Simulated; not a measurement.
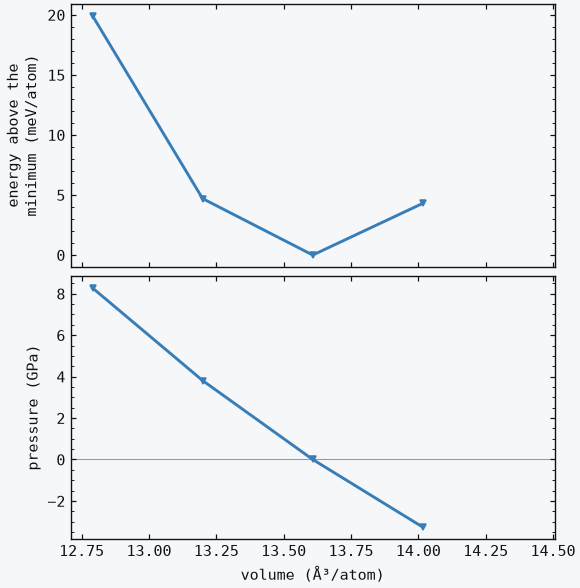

The plot gives the computed energy above the minimum and pressure against volume for LiPt, space group P-6m2 (No. 187).

Starting cell:
```yaml
crystal:
  lattice:
    - [2.73949, 0.00000, 0.00000]
    - [-1.36974, 2.37247, 0.00000]
    - [0.00000, 0.00000, 4.18742]
  atoms:
    - { symbol: Li, position: [0.00000, 0.00000, 0.50000] }
    - { symbol: Pt, position: [0.66667, 0.33333, 0.00000] }
```

Method: third-order Birch-Murnaghan fit to density functional energies at scaled volumes of the given relaxed cell, shape and atoms relaxed at each volume (as far as symmetry leaves them free); energies count from the fitted minimum; plane waves with PAW datasets, Γ-centred k mesh. Level: r2SCAN, no spin polarisation.

wave cutoff 500 eV; k mesh 18×18×10; occupations Gaussian; smearing width 0.1 eV.

The point at volume 14.424 Å³/atom is left out of the plot. What does the calculation give there?

```
volume (Å³/atom)  energy above the minimum (meV/atom)  pressure (GPa)
          14.424                                 16.2           -6.04
```

Wall-clock times with 2 atoms in the input, where recorded: r2SCAN fixed-volume relaxation (4 runs), 2.1 to 2.5 min each; r2SCAN cell relaxation, 3.1 min. They ran on one thread of Arm Neoverse N1. The times give a sense of scale, and aren't a controlled comparison. The hosts were shared, so the times are rough. The program was a development build.
